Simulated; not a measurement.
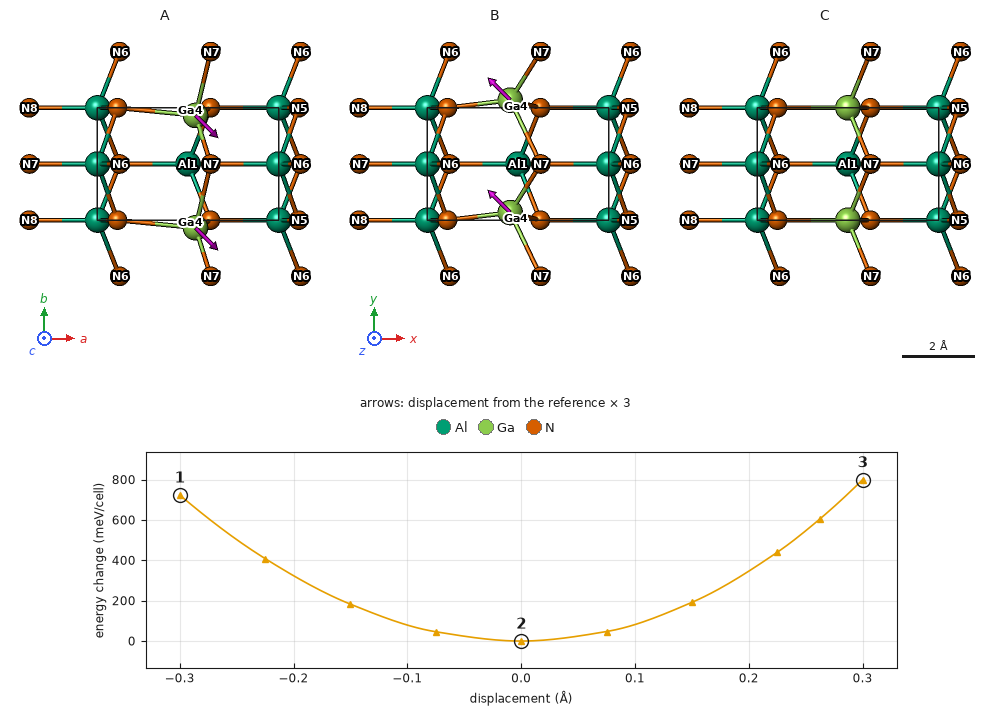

A scan of crystalline Al3GaN4 (Pm): the whole Ga sublattice is shifted rigidly, along Cartesian [1 -1 0], all else fixed. The frames are shuffled; the numbered points of the plot belong to them. A ball-and-stick model of the cell of the calculation, seen along the c axis. Purple arrows: displacements from the reference.

All numbers below come from an electronic-structure code, DFT r2SCAN, scalar-relativistic, plane waves, PAW. (plane-wave cutoff 500 eV; k-point mesh 6 × 8 × 4; occupations gaussian; smearing width 0.05 eV; no spin polarisation). Energies (free energies at the smearing named) are counted from the relaxed crystal.

Question: Which frame belongs to which numbered point?

Answer: Point 1 is frame B (the displacement −0.30 Å, 724 meV/cell); 2 is frame C (the displacement 0.00 Å, 0 meV/cell); 3 is frame A (the displacement 0.30 Å, 800 meV/cell). Of the computed points the lowest is at the displacement 0.00 Å, 0 meV/cell. A fit over the points gives a curvature at zero of about 17 eV/Å² per cell. The well is nearly symmetric. At the highest point the shortest interatomic distance is 1.70 Å, against 1.88 Å in the reference. The distortion takes the space group from Pm to P1.

Run times: 10 of the runs behind this (r2SCAN single point; inputs of 8 atoms) took 8.4 to 16 s of wall time each (median 8.8 s), on 2 threads of AMD EPYC 9R45 (Zen 5) or Arm Neoverse V2. Launch command: `dft run input.yaml --threads 2 --pin off --max-ram 5120MiB --backend cpu --events-out ev --progress --plain --runs-dir out`. The hosts were shared, so the times are rough. The program was a development build.
